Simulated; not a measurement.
Consider TiO$_{2}$.

Input

```
crystal:
  lattice:
    - [4.54534955, 0.0, 0.0]
    - [0.0, 5.51961944, 0.0]
    - [0.0, 0.0, 4.90919686]
  atoms:
    - { symbol: Ti, position: [0.0, 0.17299093, 0.75] }
    - { symbol: Ti, position: [0.5, 0.32700907, 0.25] }
    - { symbol: Ti, position: [0.0, 0.82700907, 0.25] }
    - { symbol: Ti, position: [0.5, 0.67299093, 0.75] }
    - { symbol: O, position: [0.27145062, 0.38172464, 0.91864908] }
    - { symbol: O, position: [0.77145062, 0.11827536, 0.08135092] }
    - { symbol: O, position: [0.22854938, 0.11827536, 0.41864908] }
    - { symbol: O, position: [0.72854938, 0.38172464, 0.58135092] }
    - { symbol: O, position: [0.27145062, 0.61827536, 0.41864908] }
    - { symbol: O, position: [0.77145062, 0.88172464, 0.58135092] }
    - { symbol: O, position: [0.22854938, 0.88172464, 0.91864908] }
    - { symbol: O, position: [0.72854938, 0.61827536, 0.08135092] }
hamiltonian:
  xc: pbe
  pseudopotentials: { kind: paw, level: accurate }
kpoints:
  mp_grid: { grid: [6, 5, 6] }
scf:
  occupations: { method: fermi_dirac, width: 0.05 }
output:
  forces: true
  stress: true
  eigenvalues: true
  write_density: true
  write_potential: true
  elf: true
  volumetric_format: npy
relax:
  f_tol: 0.01
  max_steps: 40
  cell: { stress_tol: 0.05 }
```

Run with:

```sh
dft run input.yaml --threads 4 --pin off --max-ram 11264MiB --backend cpu --events-out ev --progress --plain --runs-dir out
```

Below, planes, directions and counts refer to the conventional cell (a = 4.58 Å, b = 5.57 Å, c = 4.92 Å, α = 90.00°, β = 90.00°, γ = 90.00°).

The fields are those of the relaxed geometry.

Space group Pbcn; a cell that goes back to a database of computed crystals (as listed there, or changed since), not necessarily the ambient phase.

Theory: Kohn-Sham DFT of a periodic cell, PBE, built-in PAW accurate.

> Predict the valence pseudo-density and electron localisation function between the atoms.

Ti–O (1.87 Å): ρ at the midpoint is about 0.89 e/Å³; the ELF peaks at about 0.85 in the valence shell of O, 0.5 Å from its nucleus, and is about 0.25 at the midpoint; no shared electron pair shows on this line.

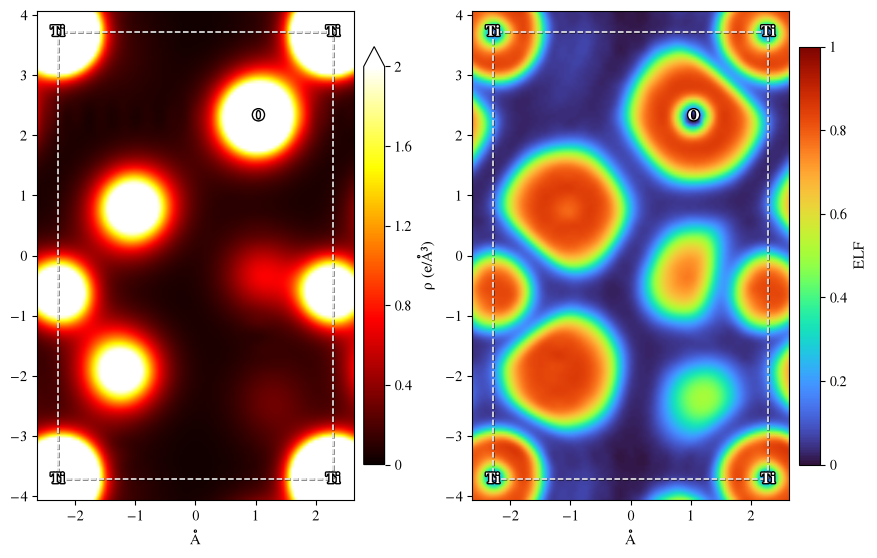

Computed valence pseudo-density and electron localisation function on the (011) plane of the conventional cell, in this order. Atoms just off the plane (Ti, 0.5 Å away and O, 0.4 Å away) can leave unmarked features too.

The density is the valence pseudo-density of a PAW calculation; it isn't the true density close to the nuclei.

The PBE cell relaxation behind this (12 atoms in its input) needed 3 min of wall time on 4 threads of Arm Neoverse V1, with a peak memory of 1.5 GiB. The host was shared, so the time is rough. The program was a development build.
